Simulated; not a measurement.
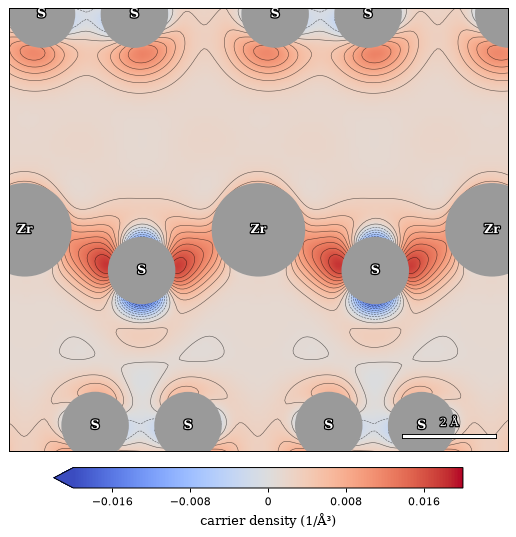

The picture shows: ZrS3. Where the hole sits when 0.1 electron is taken from the 8-atom cell of the calculation (uniform compensating background, atoms fixed); the change of density for each carrier, counted positive where the carrier is: a map on the (010) plane of the conventional cell, with grey discs over the atomic cores. Cores are masked to 1.0 Å (Zr) and 0.7 Å (S).

Space group P2_1/m; not relaxed (largest force 0.4 eV/Å). The cell comes from a database of computed structures, not from a measurement.

Computed with DFT PBE, scalar-relativistic, plane waves, PAW.

Core electrons are frozen (PAW), so the fields are smoothed inside the atomic spheres.

```xyz
8
Lattice="5.1785 0.0000 0.0000 0.0000 3.6516 0.0000 -1.1882 0.0000 9.1208" Properties=species:S:1:pos:R:3 pbc="T T T"
Zr    0.7002    2.7387    5.9449
Zr    3.2901    0.9129    3.1760
S     4.3183    2.7387    1.6044
S    -0.3281    0.9129    7.5164
S     0.7004    0.9129    4.0789
S     3.2899    2.7387    5.0419
S     1.7314    0.9129    7.5138
S     2.2588    2.7387    1.6070
```

Q: Where does the doped charge go?

A: Summed over atomic cells sized by the Bader volumes, the hole divides as S about 90 % and Zr about 10 %; these cells fill 15 % (Zr) and 85 % (S) of the volume.
Over the whole cell, outside the cores, it is densest at the edge of the masked core of S.
The counter-flow of charge adds up to under 0.1 e for each carrier.
These are shares of the net change, screening included; the states that take the carrier can be more concentrated.

Run times: 77 s (hole) and 81 s (base cell), on 2 threads of AMD EPYC 7R43 64-Core Processor (Zen 3) (shared host).
